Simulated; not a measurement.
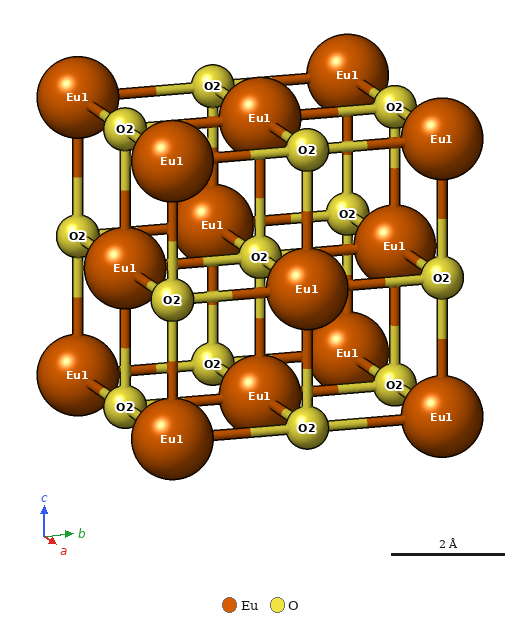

**Figure 1.** The structure (ball-and-stick view of the cell 4 times as large as that of the calculation, set on its symmetry axes, seen slightly off an axis; atoms are numbered from 1 in the order of the input).

**Run report: EuO, density-of-states calculation (part 1 of 2)**

System: EuO (2 atoms in the cell).
Method: DFT PBE, spin-orbit coupling, plane waves, PAW.

The structure derives from an entry of the Crystallography Open Database. Figures and captions count atoms from 1; the log counts them from 0 in places.

The program's output
```
Warning: output.stress: scf.convergence.dr2_threshold = 1e-7 eV (the SCF's general default) is looser than the 2e-10 eV advised for a printed stress (1e-10 eV for each atom of the cell: 2). What an SCF threshold leaves in a stress goes as its square root, and in the free energy as the threshold itself, and one threshold admits the most on a small cell: of the crystals measured, under no hybrid functional and no lock of the moments, on runs that ended without the residual-converged pass, on stresses that held no estimate of that error, the worst erred by over 100 MPa in a component at 1e-7 eV an atom and by under 5 at 1e-10. Set scf.convergence.dr2_threshold to 2e-10 eV or tighter. The threshold is an SCF's pass mark: one that does not reach it within its budget of iterations ends unconverged, or closes short of it on a stop that the run arms, and scf.convergence.dr2_threshold's page says what that costs each kind of run
Eu: projections on atomic orbitals take those of the free atom [Kr 4d10] 4f7 5s2 5p6 5d0 6s2, of charge +0.00 (hamiltonian.pseudopotentials.projection_atoms); the dataset's partial waves leave at most 9.9e-4 of an orbital's norm unspanned inside its sphere
band count auto-derived: 38, from the close of a first SCF at 32 (N_el = 23.0; filled up to band 23; 32 by the electrons, moments and atoms)
Engine: dft, x86_64-unknown-linux-gnu
Pseudopotentials: kind: paw_fr
Pseudopotential: Eu, paw_fr, valence charge 17, recommended cutoff 420 eV (normal), Eu.paw#standard-fr
Pseudopotential: O, paw_fr, valence charge 6, recommended cutoff 420 eV (normal), O.paw#standard-fr
Functional definition: PBE
  parameter kappa = 0.804
  parameter beta = 0.06672455060314922
  exchange = pbe_x(kappa = kappa, mu = beta*pi^2/3)
  correlation = pbe_c(beta = beta)
Crystal: 2 atoms, lattice volume = 32.400 Å³
Basis set: ecut = 420 eV, 609 PW (Γ), exchange–correlation on 48×48×48 points (8 copies of the dense FFT grid, shifted against one another)
Bands: 32, of which v1, the nominal top of the filled ones, is band 23 counted from 1 (22 counted from 0)
Symmetry: 8 space group operations + 8 with time reversal
Magnetic group: BNS 139.537 (UNI 1197), of the structure as read, at distance tolerance 3.2e-5 Å
k-points: 163 of 1728 (time reversal used)
Projection manifold: j_resolved (fully-relativistic pseudo-atomic orbitals)
Non-local potential: Eu, projectors of the file, l = 0: 3, l = 1: 4, l = 2: 4, l = 3: 6
Non-local potential: O, projectors of the file, l = 0: 2, l = 1: 4, l = 2: 2
PAW form: soft (Blöchl's): semilocal exchange-correlation on the pseudo side does not see the compensation charge
PAW one-centre angular grid: Eu, 590 points (default); XC on 64 Gauss nodes
PAW one-centre angular grid: O, 110 points (default); XC on 64 Gauss nodes
Initial density: superposition of atomic densities (chi_scale 0.1, normalization cell)
Starting moments: Σ|m| = 7 μB on 1 of 2 sites
Initial wavefunctions: pseudopotential atomic-orbital guess
Functional: x = pbe(κ = 0.804, μ = 0.2195149727645171), c = pbe(β = 0.06672455060314922)
SCF iter   1: F=—  HF=-9345.234717 eV  |F-HF|=—  |Δ(HF+E_count)|=         —  Δρ=5.72e-1  dr2=5.83e0  dr2_m=2.43e1  ethr=3.10e-3  |M|=6.90e0 ∫|m|=7.08e0 μB  |m|>n=0.0e0 m-floor=0.0e0 τ_xc=0.0e0 mc-row=0.0e0  β_m=1.00  ⟨swp⟩=5.4  Hψ=23780  notcnv=0  defer=1
preconditioner: auto → Kerker (q_TF=auto, 2.577 Å⁻¹)  [metal: Δε(μ)=0.020 eV  Ē_g=11.726 eV  σ=0.050 eV  W_gap=0.22  n_scr=14 (ndim 8)  ℏωp=29.9 eV  f_vac=0.000  D(μ)=0.90/eV (n_scr^D=8)]
spin=Noncollinear: Kerker preconditioning applied to the charge; magnetization (m_x, m_y, m_z) channels mix plain (no charge-response kernel on spin).
SCF iter   2: F=—  HF=-9338.520203 eV  |F-HF|=—  |Δ(HF+E_count)|=    6.71e0  Δρ=6.64e-2  dr2=1.53e0  dr2_m=3.28e-1  ethr=3.10e-3  |M|=6.88e0 ∫|m|=7.04e0 μB  |m|>n=4.0e-3 m-floor=4.0e-3 τ_xc=8.1e-4 mc-row=4.0e-3  β_m=1.00  ⟨swp⟩=3.6  Hψ=15890  notcnv=0  defer=542
SCF iter   3: F=—  HF=-9340.272656 eV  |F-HF|=—  |Δ(HF+E_count)|=    1.75e0  Δρ=3.28e-2  dr2=1.97e-1  dr2_m=5.93e-3  ethr=3.10e-3  |M|=6.82e0 ∫|m|=7.00e0 μB  |m|>n=3.1e-3 m-floor=3.1e-3 τ_xc=1.2e-3 mc-row=3.1e-3  β_m=0.30  ⟨swp⟩=3.8  Hψ=10448  notcnv=0  defer=561
SCF iter   4: F=—  HF=-9343.570173 eV  |F-HF|=—  |Δ(HF+E_count)|=    3.30e0  Δρ=3.76e-2  dr2=3.78e-1  dr2_m=3.30e-2  ethr=8.55e-4  |M|=6.93e0 ∫|m|=7.10e0 μB  |m|>n=9.4e-4 m-floor=9.4e-4 τ_xc=1.4e-3 mc-row=9.4e-4  β_m=1.00  ⟨swp⟩=3.8  Hψ=10596  notcnv=0  defer=561
SCF iter   5: F=—  HF=-9345.242959 eV  |F-HF|=—  |Δ(HF+E_count)|=    1.67e0  Δρ=3.40e-2  dr2=3.00e-1  dr2_m=3.11e-2  ethr=8.55e-4  |M|=6.93e0 ∫|m|=7.10e0 μB  |m|>n=0.0e0 m-floor=0.0e0 τ_xc=1.4e-3 mc-row=0.0e0  β_m=1.00  ⟨swp⟩=3.3  Hψ=11738  notcnv=0  defer=558
SCF iter   6: F=—  HF=-9345.850854 eV  |F-HF|=—  |Δ(HF+E_count)|=   6.08e-1  Δρ=5.49e-2  dr2=7.22e-1  dr2_m=2.24e-1  ethr=8.55e-4  |M|=6.68e0 ∫|m|=6.84e0 μB  |m|>n=0.0e0 m-floor=0.0e0 τ_xc=1.4e-3 mc-row=0.0e0  β_m=0.30  ⟨swp⟩=5.9  Hψ=15377  notcnv=0  defer=596
SCF iter   7: F=—  HF=-9346.024174 eV  |F-HF|=—  |Δ(HF+E_count)|=   1.73e-1  Δρ=7.65e-3  dr2=1.45e-2  dr2_m=4.34e-3  ethr=8.55e-4  |M|=6.89e0 ∫|m|=7.06e0 μB  |m|>n=0.0e0 m-floor=0.0e0 τ_xc=1.4e-3 mc-row=0.0e0  β_m=1.00  ⟨swp⟩=4.7  Hψ=12409  notcnv=0  defer=576
SCF iter   8: F=—  HF=-9346.163583 eV  |F-HF|=—  |Δ(HF+E_count)|=   1.39e-1  Δρ=9.29e-3  dr2=1.68e-2  dr2_m=6.41e-3  ethr=6.30e-5  |M|=6.85e0 ∫|m|=7.02e0 μB  |m|>n=0.0e0 m-floor=0.0e0 τ_xc=1.4e-3 mc-row=0.0e0  β_m=0.30  ⟨swp⟩=4.2  Hψ=11032  notcnv=0  defer=569
SCF iter   9: F=—  HF=-9346.233372 eV  |F-HF|=—  |Δ(HF+E_count)|=   6.98e-2  Δρ=2.32e-3  dr2=4.76e-4  dr2_m=4.01e-4  ethr=6.30e-5  |M|=6.88e0 ∫|m|=7.05e0 μB  |m|>n=0.0e0 m-floor=0.0e0 τ_xc=1.4e-3 mc-row=0.0e0  β_m=1.00  ⟨swp⟩=2.9  Hψ=9489  notcnv=0  defer=565
SCF iter  10: F=—  HF=-9346.271592 eV  |F-HF|=—  |Δ(HF+E_count)|=   3.82e-2  Δρ=8.86e-4  dr2=4.39e-5  dr2_m=5.85e-5  ethr=2.07e-6  |M|=6.89e0 ∫|m|=7.07e0 μB  |m|>n=0.0e0 m-floor=0.0e0 τ_xc=1.5e-3 mc-row=0.0e0  β_m=1.00  ⟨swp⟩=2.9  Hψ=11152  notcnv=0  defer=551
SCF iter  11: F=—  HF=-9346.288412 eV  |F-HF|=—  |Δ(HF+E_count)|=   1.68e-2  Δρ=6.52e-4  dr2=9.56e-6  dr2_m=3.19e-5  ethr=1.91e-7  |M|=6.89e0 ∫|m|=7.07e0 μB  |m|>n=0.0e0 m-floor=0.0e0 τ_xc=1.5e-3 mc-row=0.0e0  β_m=0.30  ⟨swp⟩=3.3  Hψ=11717  notcnv=0  defer=551
SCF iter  12: F=—  HF=-9346.296913 eV  |F-HF|=—  |Δ(HF+E_count)|=   8.50e-3  Δρ=8.18e-4  dr2=1.58e-4  dr2_m=1.90e-5  ethr=4.16e-8  |M|=6.90e0 ∫|m|=7.08e0 μB  |m|>n=0.0e0 m-floor=0.0e0 τ_xc=1.5e-3 mc-row=0.0e0  β_m=1.00  ⟨swp⟩=3.1  Hψ=10707  notcnv=0  defer=551
SCF iter  13: F=—  HF=-9346.301443 eV  |F-HF|=—  |Δ(HF+E_count)|=   4.53e-3  Δρ=3.58e-4  dr2=3.16e-5  dr2_m=4.05e-6  ethr=4.16e-8  |M|=6.90e0 ∫|m|=7.08e0 μB  |m|>n=0.0e0 m-floor=0.0e0 τ_xc=1.6e-3 mc-row=0.0e0  β_m=0.30  ⟨swp⟩=3.1  Hψ=10765  notcnv=0  defer=551
Mixer restart at iter 13: flushing history
spin-set hold released at iteration 13 (settled: charge residual and site-moment steps within their bounds): the magnetisation degrees of freedom join the quasi-Newton model from the next iteration; the mixer history was flushed
SCF iter  14: F=—  HF=-9346.303456 eV  |F-HF|=—  |Δ(HF+E_count)|=   2.01e-3  Δρ=2.52e-4  dr2=1.64e-5  dr2_m=4.36e-6  ethr=4.16e-8  |M|=6.90e0 ∫|m|=7.08e0 μB  |m|>n=0.0e0 m-floor=0.0e0 τ_xc=1.6e-3 mc-row=0.0e0  β_m=0.64  ⟨swp⟩=2.2  Hψ=8541  notcnv=0  defer=551
SCF iter  15: F=—  HF=-9346.305507 eV  |F-HF|=—  |Δ(HF+E_count)|=   2.05e-3  Δρ=3.33e-4  dr2=3.42e-6  dr2_m=8.26e-6  ethr=4.16e-8  |M|=6.90e0 ∫|m|=7.08e0 μB  |m|>n=0.0e0 m-floor=0.0e0 τ_xc=1.6e-3 mc-row=0.0e0  β_m=0.82  ⟨swp⟩=3.0  Hψ=11299  notcnv=0  defer=551
SCF iter  16: F=—  HF=-9346.305543 eV  |F-HF|=—  |Δ(HF+E_count)|=   3.56e-5  Δρ=2.28e-4  dr2=1.32e-5  dr2_m=2.66e-6  ethr=1.49e-8  |M|=6.90e0 ∫|m|=7.08e0 μB  |m|>n=0.0e0 m-floor=0.0e0 τ_xc=1.6e-3 mc-row=0.0e0  β_m=0.82  ⟨swp⟩=2.0  Hψ=8389  notcnv=0  defer=551
SCF iter  17: F=—  HF=-9346.305542 eV  |F-HF|=—  |Δ(HF+E_count)|=   3.54e-7  Δρ=2.48e-4  dr2=1.40e-5  dr2_m=4.56e-6  ethr=1.49e-8  |M|=6.90e0 ∫|m|=7.08e0 μB  |m|>n=0.0e0 m-floor=0.0e0 τ_xc=1.6e-3 mc-row=0.0e0  β_m=0.68  ⟨swp⟩=2.0  Hψ=8513  notcnv=0  defer=551
SCF iter  18: F=—  HF=-9346.305541 eV  |F-HF|=—  |Δ(HF+E_count)|=   1.70e-6  Δρ=1.06e-4  dr2=2.50e-6  dr2_m=8.38e-7  ethr=1.49e-8  |M|=6.90e0 ∫|m|=7.08e0 μB  |m|>n=0.0e0 m-floor=0.0e0 τ_xc=1.6e-3 mc-row=0.0e0  β_m=0.43  ⟨swp⟩=2.1  Hψ=6028  notcnv=0  defer=551
SCF iter  19: F=-9346.305540 eV  HF=-9346.305540 eV  |F-HF|=1.06e-7  |Δ(HF+E_count)|=   4.12e-7  Δρ=1.99e-5  dr2=9.24e-8  dr2_m=2.98e-8  ethr=4.35e-10  |M|=6.90e0 ∫|m|=7.08e0 μB  |m|>n=0.0e0 m-floor=0.0e0 τ_xc=1.6e-3 mc-row=0.0e0  ⟨swp⟩=15.9  Hψ=37227  notcnv=0
SCF 1, on 32 bands, converged in 19 iterations: F = -9346.305540 eV; the run's SCF on all bands comes behind
  greatest PAW one-centre occupation: 0.987 electrons in one spin orbital (limit 2), on the Eu atom at site 0 (counted from 0), in its partial waves of l = 0
The result of the SCF on 32 bands, without a stress, told ahead of the SCF on all bands, whose result is the run's:
SCF converged after 19 iterations
Magnetization: |M| = 6.8974 μB,  M = (+0.0000, +0.0000, +6.8974) μB
Absolute magnetization: 7.0828 μB (∫|m|, with the PAW one-centre terms)
  site 0: m = (+0.0000, +0.0000, +6.5202) μB, |m| = 6.5202 μB  (R = 1.04 Å)
  site 1: m = (-0.0000, +0.0000, -0.0756) μB, |m| = 0.0756 μB  (R = 1.04 Å)
Free energy (F): -9346.305540 eV
Harris-Foulkes:  -9346.305540 eV  (|F-HF|=1.06e-7)
Internal energy: -9346.304194 eV  (E = F + TS)
E sigma→0 (E₀):  -9346.304867 eV
Entropy (-TS):   -0.001346 eV (-0.673 meV/atom)
Fermi energy:    14.919206 eV
--- Per-component energies (eV) ---
  E_band       = 77.935221
  E_kinetic    = 533.947080
  E_local      = -1887.957299  (includes V_loc(G=0)·N_el)
  E_nonlocal   = 512.281726
  E_hartree    = 736.953729
  E_xc         = -255.377857
  E_vxc        = -302.785709  (∫ρ·V_xc dr)
  E_paw        = -6549.902599  (= ΣΔE_a)
  E_vpaw       = -251.476226  (= ΣTr[D̂ρ^β])
  E_aug_tail   = 0.002427  (compensation charges beyond the density's cutoff)
  E_ewald      = -2436.251401
  E_smearing   = -0.001346  (= −TS)
  E_closure    = -0.000000  (closes the sum)
  Σ components = -9346.305540   (vs F -9346.305540, Δ=0.00e0)
--- Forces (eV/Å), atoms counted from 1 ---
  atom   1  Eu     0.00000000    -0.00000000     0.00000000
  atom   2  O     -0.00000000     0.00000000    -0.00000000
  max |Σ_I F_I| component: 2.78e-17 eV/Å
--- Band table (eV; the first three rows and the last of 163) ---
  k-point 0: bands = ["-26.6074", "-23.6198", "-7.2418", "-6.5034", "-4.1115", "-4.0517", "-3.8154", "-2.6860", "-2.0232", "-1.5616", "10.8009", "10.8189", "10.8748", "10.9343", "10.9670", "10.9887", "14.0709", "14.4194", "14.5805", "14.6421", "14.7011", "14.8894", "14.9390", "15.0824", "15.7859", "16.4254", "16.4582", "16.5242", "17.5447", "17.5918", "17.6492", "18.3352"]
```

The PBE single point with spin-orbit coupling behind this (2 atoms in its input) took 48 s on 2 threads of AMD EPYC 7B13 (Zen 3), with a peak memory of 0.74 GiB. The command was `dft run input.yaml --threads 2 --pin off --max-ram 5120MiB --backend cpu --events-out ev --progress --plain --runs-dir out`. The host was shared, and the program was a development build.
